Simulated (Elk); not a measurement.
Start from this file.

```xyz
2
Lattice="3.5252 0.0000 0.0000 0.0000 3.5252 0.0000 0.0000 0.0000 3.5252" Properties=species:S:1:pos:R:3 pbc="T T T"
Gd    1.7626    1.7626    1.7626
Cu    0.0000    0.0000    0.0000
```

**Before looking at a picture, describe the arrangement of atoms.**

Formula: GdCu. The lattice is primitive cubic and the space group Pm-3m (No. 221). This arrangement goes by the name caesium chloride (CsCl, B2) type. The cell has 2 atoms, namely 1 Gd, 1 Cu. About every Gd there are eight Cu in a cubic arrangement at 3.05 Å. Cu is coordinated by eight Gd in a cubic arrangement at 3.05 Å. The bonds build a three-dimensional framework.

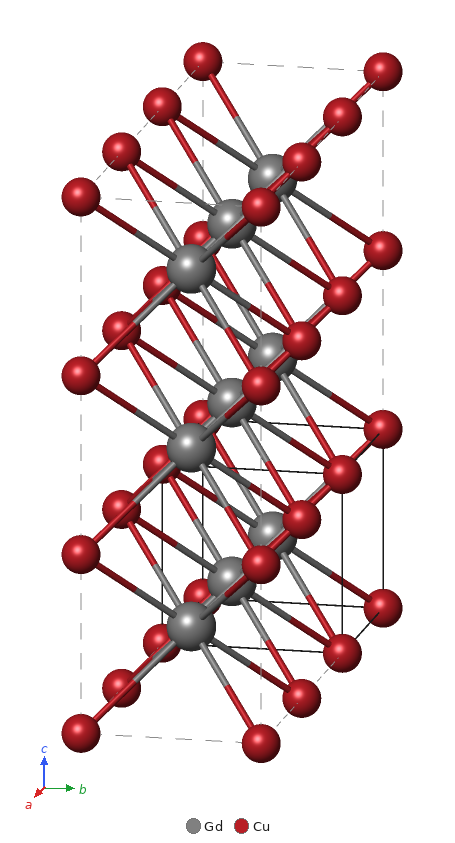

A ball-and-stick rendering, viewed slightly off an axis. Shown are 3×1×3 repeats of the conventional unit cell, one of them outlined in solid lines.

The model was built from a structure as deposited in the Crystallography Open Database. The cell was then strained or its atoms displaced on purpose. A calculation with Elk used it as input.

Timing: the Elk run behind this (2 atoms in its input) took 4.3 min of wall time on one thread of Arm Neoverse V1. Launch command: `OMP_NUM_THREADS=1 elk`. The host was shared, so the time is rough.
